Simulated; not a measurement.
System: AlCo.

Input file:

```
crystal:
  lattice:
    - [2.6837429181, 0.0, 0.0]
    - [0.0, 2.6837429181, 0.0]
    - [0.0, 0.0, 3.2204915017]
  atoms:
    - { symbol: Al, position: [0.0, 0.0, 0.0] }
    - { symbol: Co, position: [0.5, 0.5, 0.5] }
basis:
  ecutwfc: 420
kpoints:
  mp_grid: { grid: [24, 24, 24] }
hamiltonian:
  xc: pbe
scf:
  occupations: { method: gaussian, width: 0.15 }
output:
  forces: true
  stress: true
  eigenvalues: true
  write_density: true
  write_potential: true
  elf: true
  volumetric_format: npy
```

Run with:

```sh
dft run input.yaml --threads 1 --pin off --max-ram 2560MiB --backend cpu --events-out ev --progress --plain --runs-dir out
```

Below, planes, directions and counts refer to the conventional cell (a = 2.68 Å, b = 2.68 Å, c = 3.22 Å, α = 90.00°, β = 90.00°, γ = 90.00°).

Space group P4/mmm; a cell that goes back to a database of computed crystals (as listed there, or changed since), not necessarily the ambient phase; computed pressure about 3 GPa in this cell; computed without spin polarisation.

Level of theory: DFT PBE, scalar-relativistic, plane waves, PAW.

Q: Predict the valence pseudo-density and electron localisation function between the atoms.

A: Al–Co (2.49 Å): ρ is about 0.31 e/Å³ halfway; the ELF is about 0.40 at the midpoint.
Al–Al (2.68 Å): ρ at the midpoint is about 0.25 e/Å³; the ELF reaches about 0.55 near the midpoint.
Co–Co (2.68 Å): ρ at the midpoint is about 0.32 e/Å³; the ELF is about 0.40 at the midpoint.

Q: Does the calculation make it a metal, or give it a gap?

A: It is gapless in this calculation (a metal or semimetal).

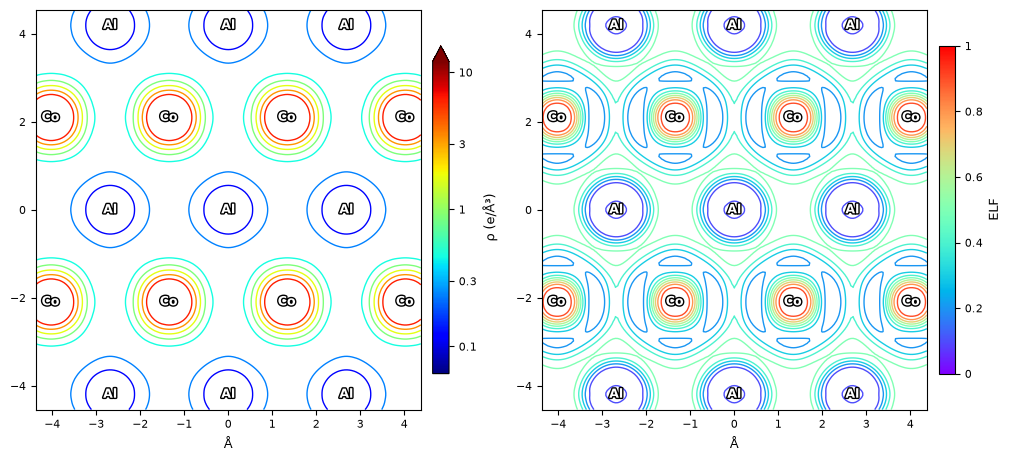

Computed valence pseudo-density and electron localisation function on the (011̄) plane of the conventional cell, in this order. 

In a PAW calculation such maps are meaningful between the atoms, not at the nuclei.

The PBE single point behind this (2 atoms in its input) took 28 s of wall time on one thread of Arm Neoverse V1, with a peak memory of 0.59 GiB. The host was shared with other jobs. The program was a development build.
